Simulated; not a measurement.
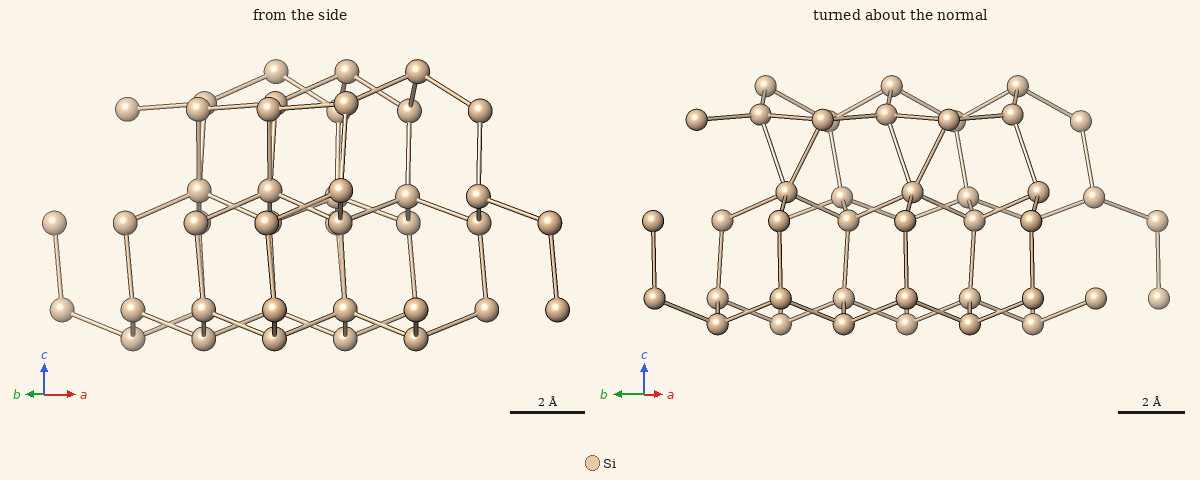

A ball-and-stick picture of a periodic slab, seen from the side and turned about the normal. The surface normal points up in side views; the vacuum is left out. 1×3 cells are drawn in the plane, with atoms at the edges repeated.

The cell holds 12 Si. The slab was cut from bulk Si (Fd-3m).

### How thick is it?

About 7 Å from the lowest to the highest atom.

### How are the atomic planes stacked?

Six planes: Si / Si / Si / Si / Si / Si.

### Along which plane was the crystal cut?

(1 1 1).

Setup: unnamed code, DFT PBEsol, scalar-relativistic, plane waves, PAW; wavefunction cutoff 420 eV, 5×9×1 k-points, Gaussian smearing of 0.05 eV, no spin polarisation.

### Work functions?

4.85 eV on both faces.

Its origin is a structure based on an entry of the Crystallography Open Database, from which, or from its relaxed cell, a slab was cut. The cell was then strained or its atoms displaced on purpose. The atoms were relaxed in a fixed cell with DFT PBEsol, scalar-relativistic, plane waves, PAW, but for four held in place.

Some atoms or directions were held in place while the rest relaxed, and force components of up to 0.7 eV/Å remain.

The PBEsol relaxation behind this (12 atoms in its input) took 14 min (wall time) on 2 threads of Arm Neoverse V1, with a peak memory of 0.92 GiB. Launch command: `dft run input.yaml --threads 2 --pin off --max-ram 5120MiB --backend cpu --events-out ev --progress --plain --runs-dir out`. The host was shared, so the time is rough. The program was a development build.
